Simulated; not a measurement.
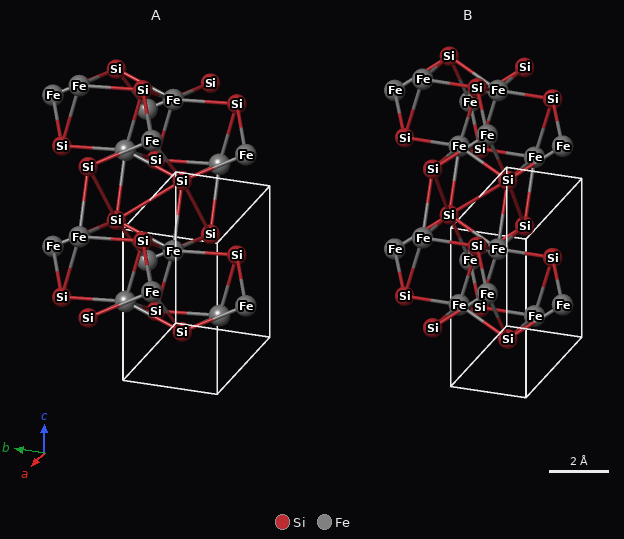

Two geometries of solid FeSi (a generated structure, set up in Pnma) (coarse preliminary run), drawn at one scale. One is the start of a relaxation, the other its converged end. A ball-and-stick model of the cell of the calculation, repeated 1 × 2 × 2 with one cell outlined, seen from a free direction.

The calculation used DFT PBEsol, scalar-relativistic, plane waves, PAW. Settings: plane-wave cutoff 420 eV; k-point mesh 4 × 6 × 4; occupations gaussian; smearing width 0.1 eV; collinear spin; cell and atoms relaxed; force threshold 0.05 eV/Å; at most 60 steps.

Question: Which geometry has the lower energy?

Answer: Structure B is the relaxed one. Case: Ni → Fe on all its sites, cell and atoms relaxed. The energy falls by 142 meV per atom in 8 accepted moves (10 points after the start). The largest force component goes from 0.2 to 0.0095 eV/Å. Pressure: −9.44 GPa at the start and 0.16 GPa at the end. The line search rejected the trial step at point 6 of the run, counted from 0. The SCF was repeated once at an unchanged geometry on a basis and grid sized afresh for the cell, which shifted the energy by 0.7 meV per atom at most. The largest moves relative to the cell, 0.19 Å, are those of Si atoms. By element the largest moves are Si 0.19 Å, Fe 0.01 Å. The drawn cell changes as follows: a 5.202 → 5.508 Å (+5.9 %), b 3.433 → 2.747 Å (−20.0 %), c 5.652 → 5.928 Å (+4.9 %); the volume changes by −11.1 %. Near-neighbour distances that change, for instance: Si–Si 3.433 → 2.747 Å, Si–Si 2.712 → 2.555 Å, Fe–Si 2.430 → 2.312 Å, Fe–Fe 2.728 → 2.638 Å. Bond angles that change, for instance: Si–Fe–Si 93.7° → 73.0°, Si–Fe–Si 83.7° → 102.2°, Si–Fe–Si 89.9° → 72.9°. The space group stays Pnma (No. 62).

The PBEsol cell relaxation behind this (8 atoms in its input) took 3.6 min of wall time on 2 threads of Arm Neoverse V2, with a peak memory of 0.59 GiB. Command: `dft run input.yaml --threads 2 --pin off --max-ram 5120MiB --backend cpu --events-out ev --progress --plain --runs-dir out`. The host was shared, so the time is rough. The program was a development build.
